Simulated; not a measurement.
```
CELL_PARAMETERS angstrom
3.96313 0.00000 0.00000
-1.98157 3.43217 0.00000
0.00000 0.00000 19.98310
ATOMIC_POSITIONS crystal
Pt 0.00000 0.00000 0.12967
Pt 0.66667 0.33333 0.46300
Pt 0.33333 0.66667 0.79633
Pt 0.66667 0.33333 0.20367
Pt 0.33333 0.66667 0.53700
Pt 0.00000 0.00000 0.87033
Te 0.33333 0.66667 0.06867
Te 0.00000 0.00000 0.40200
Te 0.66667 0.33333 0.73533
Te 0.33333 0.66667 0.26467
Te 0.00000 0.00000 0.59800
Te 0.66667 0.33333 0.93133
```

Space group R-3m; not relaxed (largest force 0.3 eV/Å); computed pressure about 5 GPa in this cell.

These are results of Kohn-Sham DFT of a periodic cell, PBE, built-in PAW, not measurements.

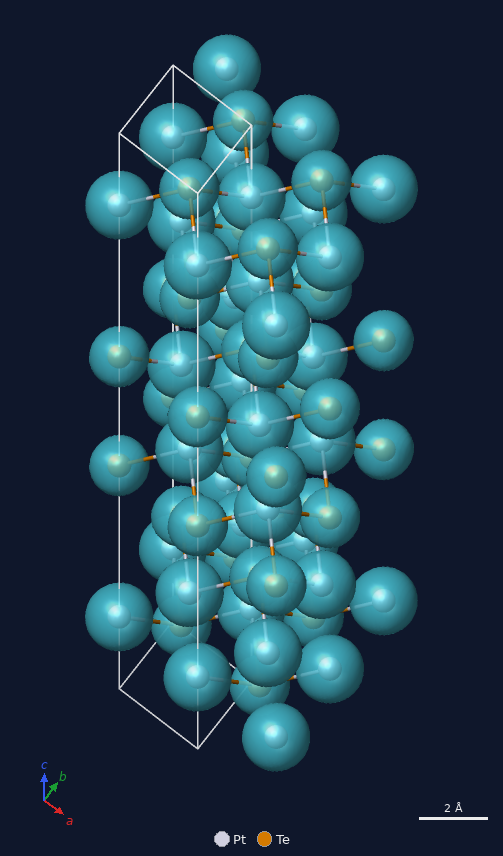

TePt. Isosurface of the valence pseudo-density at 0.8 e/Å³ (cyan), seen at an oblique angle. Sticks mark near contacts.

In a PAW calculation such maps are meaningful between the atoms, not at the nuclei.

### How is the density connected at this value?

At this value the density breaks into separate islands; it holds about 75 % of the electrons treated as valence (semicore included). It bridges none of the near contacts. It is pinched off along the sampled Te–Pt (2.59 Å) contacts. On the grid the lowest density along these lines, outside the cores, is 0.56 e/Å³ (Te–Pt, 2.59 Å).

Cost: the PBE single point behind this (4 atoms in its input) needed 6.3 s (wall time) on 2 threads of Intel Xeon Platinum 8488C (Sapphire Rapids), with a peak memory of 0.55 GiB. The command was `dft run input.yaml --threads 2 --pin off --max-ram 5632MiB --backend cpu --events-out ev --progress --plain --runs-dir out`. The host was shared, so the time is rough. The program was a development build.
